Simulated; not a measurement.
# Two runs on TiO2

System: TiO2 (P4₂/mnm, 6 atoms in the cell).
Method of the first run: DFT PBE+U, scalar-relativistic, plane waves, PAW, Ueff = 4 eV on Ti d, no spin polarisation.

The structure derives from a Materials Project entry. Text and figures count atoms from 1; the logs count them from 0 in places.

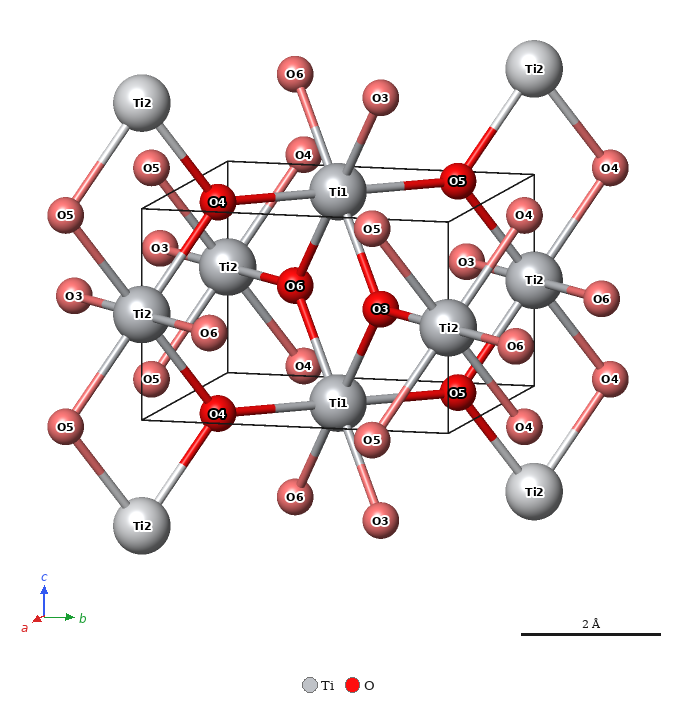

**Figure 1.** The input geometry (ball-and-stick view of the cell of the calculation, seen slightly off an axis; neighbours outside the cell are drawn fainter; atoms are numbered from 1 in the order of the input). Near neighbours in the crystal (not all of them lie inside the picture): Ti has 6 O at 1.99 to 2.00 Å; O has 3 Ti at 1.99 to 2.00 Å.

**Input file, the first run**
```yaml
crystal:
  lattice:
    - [4.6055473846, 0.0, 0.0]
    - [0.0, 4.6055473846, 0.0]
    - [0.0, 0.0, 3.0962960811]
  atoms:
    - { symbol: Ti, position: [0.5, 0.5, 0.0] }
    - { symbol: Ti, position: [0.0, 0.0, 0.5] }
    - { symbol: O, position: [0.6941552738, 0.6941552738, 0.5] }
    - { symbol: O, position: [0.8058447262, 0.1941552738, 0.0] }
    - { symbol: O, position: [0.1941552738, 0.8058447262, 0.0] }
    - { symbol: O, position: [0.3058447262, 0.3058447262, 0.5] }
basis:
  ecutwfc: 420
kpoints:
  mp_grid: { grid: [6, 6, 10] }
hamiltonian:
  xc: pbe
  hubbard: { sites: [{ species: Ti, l: d, u_eff: 4.0 }] }
scf:
  occupations: { method: gaussian, width: 0.02 }
output:
  forces: true
  stress: true
  eigenvalues: true
relax:
  adjacent_minimum: "off"
  f_tol: 0.008
  max_steps: 40
  cell: { stress_tol: 0.015, fix: [c, angles] }
```

Command:
```bash
dft run input.yaml --threads 1 --pin off --max-ram 2560MiB --backend cpu --events-out ev --progress --plain --runs-dir out
```

Hardware: 1 thread of Arm Neoverse V2, 112 GiB of memory available, shared host.

**Output, shortened to warnings, some set-up lines, iterations and results (the first run)**
```
Basis set: ecut = 420 eV, 1259 PW (Γ), exchange–correlation on 64×64×48 points (8 copies of the dense FFT grid, shifted against one another)
Symmetry: 16 space group operations
k-points: 60 of 360
Initial density: superposition of atomic densities (chi_scale 0.1, normalization cell, long waves of neutral atoms under a Hubbard term (reshape's long-wave potential 0.00 eV rms, cloud 2.26 Å wide))
[...]
SCF iter   1: F=—  HF=-7271.307482 eV  |F-HF|=—  |Δ(HF+E_count)|=         —  Δρ=9.30e-2  dr2=6.13e0  ethr=3.10e-3  ⟨swp⟩=4.8  Hψ=7080  notcnv=0
SCF iter   2: F=—  HF=-7270.653446 eV  |F-HF|=—  |Δ(HF+E_count)|=   6.54e-1  Δρ=5.49e-2  dr2=1.15e0  ethr=3.10e-3  ⟨swp⟩=2.8  Hψ=3615  notcnv=0  defer=96
SCF iter   3: F=—  HF=-7270.603802 eV  |F-HF|=—  |Δ(HF+E_count)|=   4.96e-2  Δρ=2.48e-2  dr2=2.89e-1  ethr=2.39e-3  ⟨swp⟩=2.0  Hψ=2680  notcnv=0  defer=96
SCF iter   4: F=—  HF=-7270.684642 eV  |F-HF|=—  |Δ(HF+E_count)|=   8.08e-2  Δρ=6.38e-3  dr2=2.75e-2  ethr=6.02e-4  ⟨swp⟩=2.1  Hψ=2710  notcnv=0  defer=95
SCF iter   5: F=—  HF=-7270.690187 eV  |F-HF|=—  |Δ(HF+E_count)|=   5.54e-3  Δρ=1.95e-3  dr2=3.84e-3  ethr=5.73e-5  ⟨swp⟩=2.7  Hψ=2958  notcnv=0  defer=94
[... 43 lines ...]
SCF iter   4: F=—  HF=-7270.692622 eV  |F-HF|=—  |Δ(HF+E_count)|=  1.70e-10  Δρ=3.01e-7  dr2=6.08e-11  ethr=2.75e-12  ⟨swp⟩=2.0  Hψ=2279  notcnv=0
SCF iter   5: F=—  HF=-7270.692622 eV  |F-HF|=—  |Δ(HF+E_count)|=  4.37e-11  Δρ=1.34e-7  dr2=9.17e-12  ethr=1.00e-12  ⟨swp⟩=1.0  Hψ=1800  notcnv=0
SCF iter   6: F=-7270.692622 eV  HF=-7270.692622 eV  |F-HF|=1.82e-12  |Δ(HF+E_count)|=  1.82e-12  Δρ=2.17e-8  dr2=4.08e-13  ethr=1.00e-12  ⟨swp⟩=5.0  Hψ=6237  notcnv=0
SCF 7 converged in 6 iterations: F = -7270.692622 eV  dr2 = 4.08e-13
relax step   7: F+E_penalty+E_count = -7270.69262158 eV  Δ(F+E_penalty+E_count) = +8.262e-5 eV  max|allowed force component| = 1.024e-5 eV/Å  Δτ_max = 0.0000 Å  P = -3.270 …
basis re-selected at this cell: Δ(F+E_penalty+E_count) = +8.262e-5 eV, ΔP = -0.001 GPa vs the last step (what re-selecting the basis moved, of the pressure what is left beyond the Pulay correction that the steps carried, after the strain that the cell walked since its last selection, with what the …
SCF converged after 6 iterations
Free energy (F): -7270.692622 eV
Harris-Foulkes:  -7270.692622 eV  (|F-HF|=1.82e-12)
Internal energy: -7270.692622 eV  (E = F + TS)
E sigma→0 (E₀):  -7270.692622 eV
Fermi energy:    10.047201 eV
--- Per-component energies (eV) ---
  E_band       = -420.621995
  E_kinetic    = 1240.254610
  E_local      = -3121.354858  (includes V_loc(G=0)·N_el)
  E_nonlocal   = 193.164147
  E_hartree    = 1178.757827
  E_xc         = -491.895455
  E_vxc        = -622.800015  (∫ρ·V_xc dr)
  E_hubbard    = 6.232863  (on-site DFT+U / exact-exchange correction)
  E_vhub       = 4.309259  (the Hubbard potential's part of the band-sum identity)
  E_paw        = -2719.372611  (= ΣΔE_a)
  E_vpaw       = -471.720938  (= ΣTr[D̂ρ^β])
  E_aug_tail   = 0.010162  (compensation charges beyond the density's cutoff)
  E_ewald      = -3556.489308
  E_smearing   = -0.000000  (= −TS)
  E_closure    = -0.000000  (closes the sum)
  Σ components = -7270.692622   (vs F -7270.692622, Δ=0.00e0)
--- Forces (eV/Å), atoms counted from 1 ---
  atom   1  Ti     0.00000000     0.00000000     0.00000000
  atom   2  Ti     0.00000000    -0.00000000     0.00000000
  atom   3  O     -0.00001024    -0.00001024     0.00000000
  atom   4  O      0.00001024    -0.00001024     0.00000000
  atom   5  O     -0.00001024     0.00001024     0.00000000
  atom   6  O      0.00001024     0.00001024     0.00000000
  max |Σ_I F_I| component: 2.17e-18 eV/Å
--- Stress (GPa, compression-positive) ---
       -0.001724       0.000000       0.000000
        0.000000      -0.001724       0.000000
        0.000000       0.000000      -9.807560
  P = ⅓ Tr σ = -3.2703 GPa (-32.703 kbar)
Occupation matrices written to [file]
--- Relaxed structure (5 steps of the walk, 5 accepted, 2 SCFs on fresh bases) ---
  F+E_penalty+E_count = -7270.69262158 eV   max|allowed force component| = 1.024e-5 eV/Å   (the final SCF, on the basis selected at the relaxed cell)
  cell:  # Å, volume = 65.3488 Å³
    - [4.594068022869676, 0.0, 0.0]
    - [0.0, 4.594068022869676, 0.0]
[...]
```

The input of the second run differs as follows (lines with − go, lines with + come):
```diff
-  mp_grid: { grid: [6, 6, 10] }
+  mp_grid: { grid: [4, 4, 7] }
```

What does this change do to the results?

The free energy of the second run is 0.01 meV per atom lower, which measures how much it depends on this numerical setting. The gap on the mesh goes from 2.23 to 2.26 eV. The number of SCF iterations is the same. The irreducible k-points go from 60 to 24. On the same kind of shared host the second run took about 0.44 times as long.

**Output, shortened to warnings, some set-up lines, iterations and results (the second run)**
```
Basis set: ecut = 420 eV, 1259 PW (Γ), exchange–correlation on 64×64×48 points (8 copies of the dense FFT grid, shifted against one another)
Symmetry: 16 space group operations
k-points: 24 of 112
Initial density: superposition of atomic densities (chi_scale 0.1, normalization cell, long waves of neutral atoms under a Hubbard term (reshape's long-wave potential 0.00 eV rms, cloud 2.26 Å wide))
[...]
SCF iter   1: F=—  HF=-7271.307661 eV  |F-HF|=—  |Δ(HF+E_count)|=         —  Δρ=9.30e-2  dr2=6.13e0  ethr=3.10e-3  ⟨swp⟩=4.8  Hψ=2829  notcnv=0
SCF iter   2: F=—  HF=-7270.653118 eV  |F-HF|=—  |Δ(HF+E_count)|=   6.55e-1  Δρ=5.48e-2  dr2=1.15e0  ethr=3.10e-3  ⟨swp⟩=2.7  Hψ=1446  notcnv=0  defer=37
SCF iter   3: F=—  HF=-7270.603888 eV  |F-HF|=—  |Δ(HF+E_count)|=   4.92e-2  Δρ=2.48e-2  dr2=2.89e-1  ethr=2.39e-3  ⟨swp⟩=2.0  Hψ=1071  notcnv=0  defer=37
SCF iter   4: F=—  HF=-7270.684610 eV  |F-HF|=—  |Δ(HF+E_count)|=   8.07e-2  Δρ=6.40e-3  dr2=2.77e-2  ethr=6.02e-4  ⟨swp⟩=2.2  Hψ=1082  notcnv=0  defer=36
SCF iter   5: F=—  HF=-7270.690167 eV  |F-HF|=—  |Δ(HF+E_count)|=   5.56e-3  Δρ=1.96e-3  dr2=3.86e-3  ethr=5.77e-5  ⟨swp⟩=2.5  Hψ=1188  notcnv=0  defer=36
[... 43 lines ...]
SCF iter   4: F=—  HF=-7270.692672 eV  |F-HF|=—  |Δ(HF+E_count)|=  4.82e-10  Δρ=3.13e-7  dr2=8.14e-11  ethr=1.33e-12  ⟨swp⟩=2.5  Hψ=1095  notcnv=0
SCF iter   5: F=—  HF=-7270.692672 eV  |F-HF|=—  |Δ(HF+E_count)|=  3.27e-11  Δρ=9.99e-8  dr2=6.20e-12  ethr=1.00e-12  ⟨swp⟩=1.0  Hψ=720  notcnv=0
SCF iter   6: F=-7270.692672 eV  HF=-7270.692672 eV  |F-HF|=1.82e-12  |Δ(HF+E_count)|=  5.46e-12  Δρ=1.49e-8  dr2=1.40e-13  ethr=1.00e-12  ⟨swp⟩=5.0  Hψ=2584  notcnv=0
SCF 7 converged in 6 iterations: F = -7270.692672 eV  dr2 = 1.40e-13
relax step   7: F+E_penalty+E_count = -7270.69267190 eV  Δ(F+E_penalty+E_count) = +1.554e-4 eV  max|allowed force component| = 9.786e-6 eV/Å  Δτ_max = 0.0000 Å  P = -3.271 …
basis re-selected at this cell: Δ(F+E_penalty+E_count) = +1.554e-4 eV, ΔP = -0.000 GPa vs the last step (what re-selecting the basis moved, of the pressure what is left beyond the Pulay correction that the steps carried, after the strain that the cell walked since its last selection, with what the …
SCF converged after 6 iterations
Free energy (F): -7270.692672 eV
Harris-Foulkes:  -7270.692672 eV  (|F-HF|=1.82e-12)
Internal energy: -7270.692672 eV  (E = F + TS)
E sigma→0 (E₀):  -7270.692672 eV
Fermi energy:    10.063464 eV
--- Per-component energies (eV) ---
  E_band       = -420.627504
  E_kinetic    = 1240.247792
  E_local      = -3121.368293  (includes V_loc(G=0)·N_el)
  E_nonlocal   = 193.168997
  E_hartree    = 1178.762166
  E_xc         = -491.893618
  E_vxc        = -622.797625  (∫ρ·V_xc dr)
  E_hubbard    = 6.232739  (on-site DFT+U / exact-exchange correction)
  E_vhub       = 4.309203  (the Hubbard potential's part of the band-sum identity)
  E_paw        = -2719.373923  (= ΣΔE_a)
  E_vpaw       = -471.722074  (= ΣTr[D̂ρ^β])
  E_aug_tail   = 0.010163  (compensation charges beyond the density's cutoff)
  E_ewald      = -3556.478695
  E_smearing   = -0.000000  (= −TS)
  E_closure    = 0.000000  (closes the sum)
  Σ components = -7270.692672   (vs F -7270.692672, Δ=0.00e0)
--- Forces (eV/Å), atoms counted from 1 ---
  atom   1  Ti    -0.00000000     0.00000000     0.00000000
  atom   2  Ti     0.00000000     0.00000000     0.00000000
  atom   3  O      0.00000979     0.00000979     0.00000000
  atom   4  O     -0.00000979     0.00000979     0.00000000
  atom   5  O      0.00000979    -0.00000979     0.00000000
  atom   6  O     -0.00000979    -0.00000979     0.00000000
  max |Σ_I F_I| component: 1.08e-18 eV/Å
--- Stress (GPa, compression-positive) ---
       -0.001159       0.000000       0.000000
        0.000000      -0.001159       0.000000
        0.000000       0.000000      -9.810696
  P = ⅓ Tr σ = -3.2710 GPa (-32.710 kbar)
Occupation matrices written to [file]
--- Relaxed structure (5 steps of the walk, 5 accepted, 2 SCFs on fresh bases) ---
  F+E_penalty+E_count = -7270.69267190 eV   max|allowed force component| = 9.786e-6 eV/Å   (the final SCF, on the basis selected at the relaxed cell)
  cell:  # Å, volume = 65.3492 Å³
    - [4.594085069091103, 1.239916945797471e-98, 0.0]
[...]
```

**The two runs side by side**

| quantity | the first run | the second run |
| --- | --- | --- |
| outcome | converged | converged |
| free energy per atom (eV) | −1211.7821 | −1211.7821 |
| gap on the mesh (eV) | 2.23 | 2.26 |
| pressure (GPa) | −3.27 | −3.27 |
| largest force (eV/Å) | 0.000 | 0.000 |
| SCF iterations | 39 | 39 |
| irreducible k-points | 60 | 24 |
| wall time (shared host) | 58 s | 26 s |

For the second run: These settings are looser than, or depart from, a standard set-up, so the numbers are not reference values for this system.
